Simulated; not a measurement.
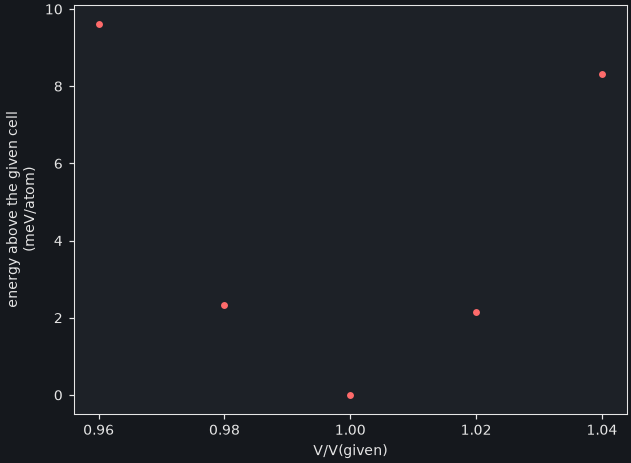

Plotted: energy above the given cell against V/V(given).

Computed with an electronic-structure code: plane-wave density functional theory, PAW datasets, Gaussian smearing 0.05 eV: equation of state, the given zero-pressure cell scaled in volume with shape and atoms relaxed. Level: PBE with D4, no spin polarisation. The state reached is without moments.

For which of these solids was it computed?
A. HfB₂, P6/mmm (No. 191), 9.7 Å³/atom
B. CdO, Fm-3m (No. 225), 13.2 Å³/atom
C. InSe, C2/m (No. 12), 25.9 Å³/atom

B, CdO: energy above the given cell from 0.00 meV/atom to 9.62 meV/atom. The others give: InSe, energy above the given cell from 0.00 meV/atom to 3.25 meV/atom; HfB₂, energy above the given cell from 0.00 meV/atom to 13.46 meV/atom.

For HfB₂, limits of the calculation: no spin-orbit coupling, which matters for these elements.

For InSe, limits of the calculation: no spin-orbit coupling, which matters for these elements.

Run times: 15 of the runs behind this (inputs of 2 to 4 atoms) took 0.51 to 36 s of wall time each (median 2.5 s), on 4 threads of Arm Neoverse V1 or Arm Neoverse V2. The hosts were shared with other jobs. The program was a development build.
